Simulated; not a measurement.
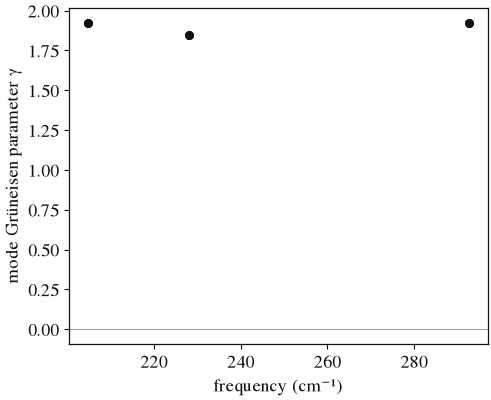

Method: mode Grüneisen parameters, minus d ln(frequency) over d ln(volume), from cells at 0.98 and 1.02 times the rest volume with shape and atoms relaxed, modes matched by rank; plane waves with PAW datasets, Γ-centred k mesh. Level: PBEsol, collinear spin.

wave cutoff 420 eV; k mesh 12×12×12; occupations Gaussian; smearing width 0.2 eV; phonon method linear response; q mesh 1×1×1.

The given structure:
```yaml
crystal:
  lattice:
    - [3.52873, 0.00000, 0.00000]
    - [0.00000, 3.52873, 0.00000]
    - [0.00000, 0.00000, 3.52873]
  atoms:
    - { symbol: Ti, position: [0.00000, 0.00000, 0.00000] }
    - { symbol: Co, position: [0.00000, 0.50000, 0.50000] }
    - { symbol: Co, position: [0.50000, 0.00000, 0.50000] }
    - { symbol: Co, position: [0.50000, 0.50000, 0.00000] }
```

**Figure.** Mode Grüneisen parameters against frequency for TiCo₃, space group Pm-3m (No. 221).

They run from 1.85 to 1.92; none is negative, so every mode shown stiffens under compression.

Note: metal sensitive to the k mesh.

Timing: 6 timed runs behind this took 15 s to 3.2 min of wall time each (median 88 s), on 2 threads of Intel Xeon 6975P-C (Granite Rapids) or virtual AMD Turin (Zen 5). The hosts were shared, and the program was a development build.
